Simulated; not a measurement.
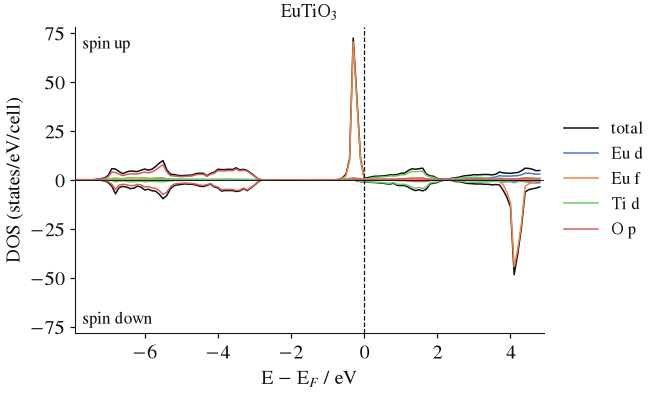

Density of states. Energies are counted from the Fermi level. The partial curves are projected on Löwdin-orthogonalised atomic shells. Spin-down states are drawn negative.

The material is EuTiO3, space group I4/mcm (No. 140), 10 atoms in the primitive cell; a = 5.481 Å, c = 7.876 Å (tetragonal axes).

LDA, built-in PAW, collinear spin, ferromagnetic start, no spin-orbit coupling, 7×7×7 k mesh in the self-consistent step, 420 eV cutoff, Fermi-Dirac smearing of 0.05 eV.

What is the density of states at the Fermi level?

It is a metal. The density of states is about 4.8 per eV and cell at the Fermi level (mean within 0.1 eV) and changes fast nearby: within 0.3 eV it runs from 1.8 to 72 per eV and cell.

Is the cell magnetic? Give the net moment.

The two spin channels differ: the cell has a net moment of 13.6 μB, with spin up in the majority.

Where is the centre of the Eu f band?

Over the range shown, the centre of the Eu f weight lies 1.8 eV above the Fermi level, and about 49 % of the shell is filled. The centres of the two spins are 4.4 eV apart (the exchange splitting).

The density of states comes from the program's own step for it, whose mesh and broadening can differ from those of the self-consistent step. The run ends ferromagnetic, with 13.58 μB a cell. Without U or exact exchange the open f shell lies at the Fermi level, which spoils levels, moments and volumes. Spin-orbit coupling is left out, which matters for Eu. The magnetic state is the one that this start led to; another may lie lower. The PAW data sets were made with another functional. The cell is at −10 GPa in this functional. The cell is a database's computed one.

The run behind this (10 atoms in its input) took 63 s on 4 threads of Arm Neoverse V1, with a peak memory of 1.2 GiB. Launch command: `dft run input.yaml --threads 4 --pin off --max-ram 11264MiB --backend cpu --events-out ev --progress --plain --runs-dir out`. The host was shared, so the time is rough. The program was a development build.
